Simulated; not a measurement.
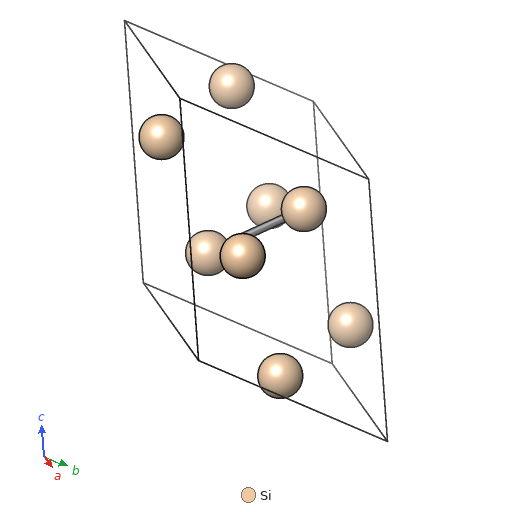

System: Si, space group R-3 (No. 148). The picture shows the cell.

The given structure:
```
CELL_PARAMETERS angstrom
4.71552 2.72251 1.88873
-4.71552 2.72251 1.88873
0.00000 -5.44502 1.88873
ATOMIC_POSITIONS crystal
Si 0.01615 0.71412 0.51758
Si 0.98385 0.28588 0.48242
Si 0.71242 0.71242 0.71242
Si 0.28588 0.48242 0.98385
Si 0.48242 0.98385 0.28588
Si 0.71412 0.51758 0.01615
Si 0.28758 0.28758 0.28758
Si 0.51758 0.01615 0.71412
```

Computed with an electronic-structure code: one atom of a crystal moved along a line, all else fixed, by plane-wave density functional theory with PAW datasets, free energies less that of the undisturbed cell, pressure positive in compression; scalar-relativistic. Level: r2SCAN, no spin polarisation.

- wave cutoff: 500 eV
- k mesh: 12×12×12
- occupations: Gaussian
- smearing width: 0.15 eV
- k shift: (0, 0, 0) (mesh steps)
- start: relaxed
- moved atom: 3
- direction: (0.599, 0.7959, 0.08785) (Cartesian unit vector)

Describe the result: the energy change, force along the direction (sum over moved atoms) and pressure against displacement. The displacement takes the values −0.4500, −0.2250, 0.0000, 0.3375 Å.

The energy rises on both sides of the starting structure, which is therefore the lowest of these points. The energy change is 0.9443 eV/cell at displacement −0.4500 Å and 0.9876 eV/cell at 0.3375 Å; the lowest computed point is at displacement 0.0000 Å (0.0000 eV/cell). The force along the direction (sum over moved atoms) falls from 3.4 eV/Å at displacement −0.4500 Å to −6.8 eV/Å at 0.3375 Å, and changes sign near 0.00 Å. The pressure goes from 1.948 GPa at displacement −0.4500 Å to 1.883 GPa at 0.3375 Å, not monotonically, with a low of −0.006 GPa at 0.0000 Å.

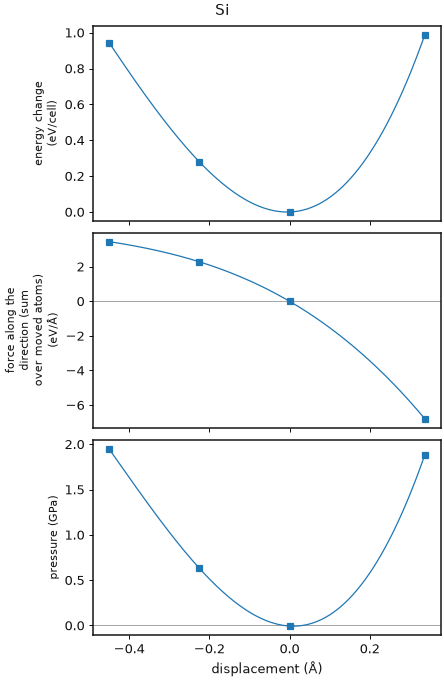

Time and hardware: 4 of the runs behind this (r2SCAN single point; inputs of 8 atoms) took 60 s to 2.4 min of wall time each, on 2 threads of Arm Neoverse V2 or Intel Xeon 6975P-C (Granite Rapids). Launch command: `dft run input.yaml --threads 2 --pin off --max-ram 5120MiB --backend cpu --events-out ev --progress --plain --runs-dir out`. The hosts were shared, so the times are rough. The program was a development build.
